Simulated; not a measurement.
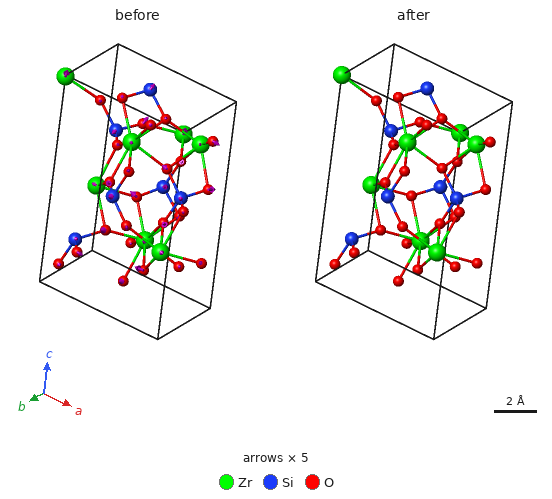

The structure of solid ZrSiO₄ (set up in P1) before (left) and after (right) a relaxation, at one scale. The purple arrows give the displacements, magnified 5 times.

A ball-and-stick model of the cell of the calculation, seen from a free direction.

Computed with an electronic-structure code, DFT PBEsol, scalar-relativistic, plane waves, PAW. (plane-wave cutoff 420 eV; k-point mesh 2 × 2 × 2; occupations gaussian; smearing width 0.02 eV; no spin polarisation; atoms relaxed in a fixed cell; force threshold 0.03 eV/Å; at most 25 steps)

Q: Summarise the run.

A: The energy falls by 73.6 meV per atom in 3 accepted moves (4 points after the start). Largest force component: 5.3 eV/Å at the start, 0.0024 eV/Å at the end. 1 step only repeated the SCF at the same geometry. The largest move is that of an O atom, 0.12 Å roughly along [−2 3 1]. By element the largest moves are O 0.12 Å, Zr 0.10 Å, Si 0.08 Å. The lattice vectors keep their values. Some distances before and after: O–Si 1.507 → 1.630 Å, O–Zr 2.008 → 2.128 Å, O–Si 1.747 → 1.630 Å, O–Zr 2.226 → 2.128 Å. Among the angles between lasting bonds that change: O–Si–O 121.8° → 116.1°, O–Si–O 111.1° → 116.1°, Zr–O–Si 103.7° → 98.9°. The space group (tolerance 0.01 Å) goes from P1 (No. 1) to I4_1/amd (No. 141).

The PBEsol relaxation behind this (36 atoms in its input) needed 39 s of wall time on 8 threads of Arm Neoverse N1, with a peak memory of 2.4 GiB. Launch command: `dft run input.yaml --threads 8 --pin off --max-ram 16384MiB --backend cpu --events-out ev --progress --plain --runs-dir out`. The host was shared, so the time is rough. The program was a development build.
